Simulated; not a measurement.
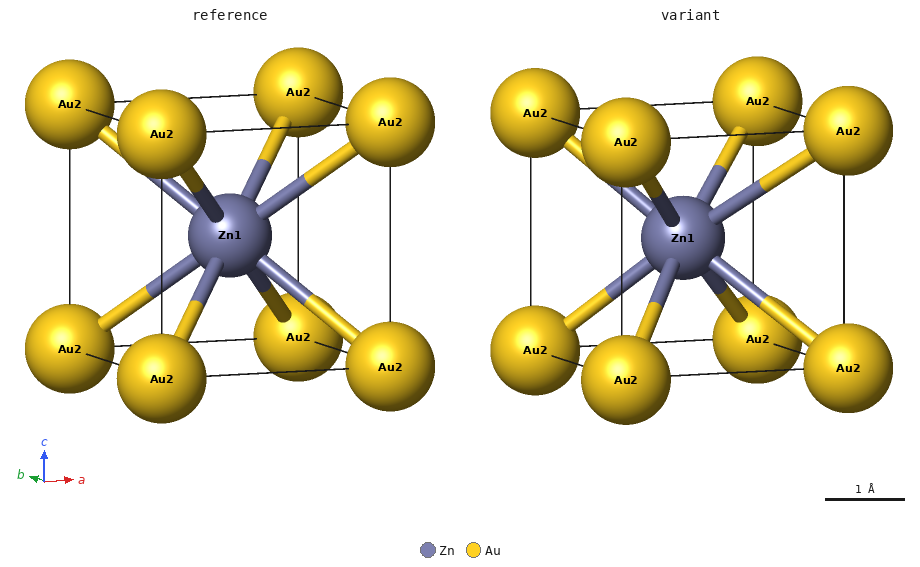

Left: a symmetric starting cell of ZnAu. Right: the same structure after one change, at the same scale. Style: ball-and-stick. Shown: the cell of the calculation, slightly off an axis.

All numbers below come from an electronic-structure code, DFT PBE, scalar-relativistic, plane waves, PAW. Set-up: plane-wave cutoff 420 eV; k-point mesh 12 × 12 × 12; occupations gaussian; smearing width 0.1 eV; no spin polarisation.

Q: What was changed?

A: The cell is strained by −1.3 % along b and −2.8 % across it (volume −6.7 %) and atoms are displaced by 0.15 Å relative to the cell: Au2 0.15 Å along −b, Zn1 0.15 Å along +b. No relaxation follows. The starting cell wasn't computed here and needn't be at equilibrium, so the pressure needn't be due to the change alone.

Q: And its effect?

A: The pressure is 22.7 GPa (not all of it need come from the change, since the unchanged cell can be under pressure at this level too). The principal stresses (compression positive) are 17.8 GPa along b and 25.1 GPa across it. The largest forces, 1.7 eV/Å, act on Zn1 and Au2; on Au2 it points along +b. The forces point straight back along the displacements (cosine −1.00). Some distances before and after: Au–Zn 2.725 → 2.502 to 2.847 Å. The space group (tolerance 0.01 Å) goes from Pm-3m (No. 221) to P4mm (No. 99).

The PBE single point behind this (2 atoms in its input) took 8.6 s of wall time on one thread (processor not recorded). The program was a development build.
